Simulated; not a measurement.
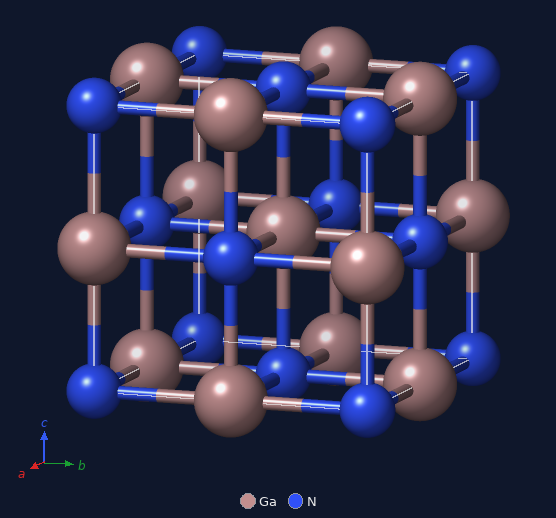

The crystal in a ball-and-stick representation, seen slightly off an axis. The lines enclose the drawn cell (a repeat of the simulation cell); boundary atoms appear with their images.

GaN, a = 4.22 Å, b = 4.22 Å, c = 4.22 Å, α = 90.00°, β = 90.00°, γ = 91.16°.

The numbers come from G0W0 on PBE, plane waves, PAW, using an energy cutoff of 420 eV, k-points about 0.43 Å⁻¹ apart, no spin polarisation.

Classify it as metallic or gapped, with the value.

A semiconductor with a GW gap of 1.34 eV on the k-mesh; by the Kohn–Sham levels that the GW step starts from, with a gap of 0.52 eV, indirect; the smallest direct gap is 2.69 eV.

The structure was taken from a structure based on an entry of the Crystallography Open Database. Earlier steps of the study may have refined or changed the cell and positions. An electronic-structure calculation with the program was run on it.

The run behind this (2 atoms in its input) took 39 s (wall time) on 4 threads of Arm Neoverse V1, with a peak memory of 0.39 GiB. The host was shared, and the program was a development build.
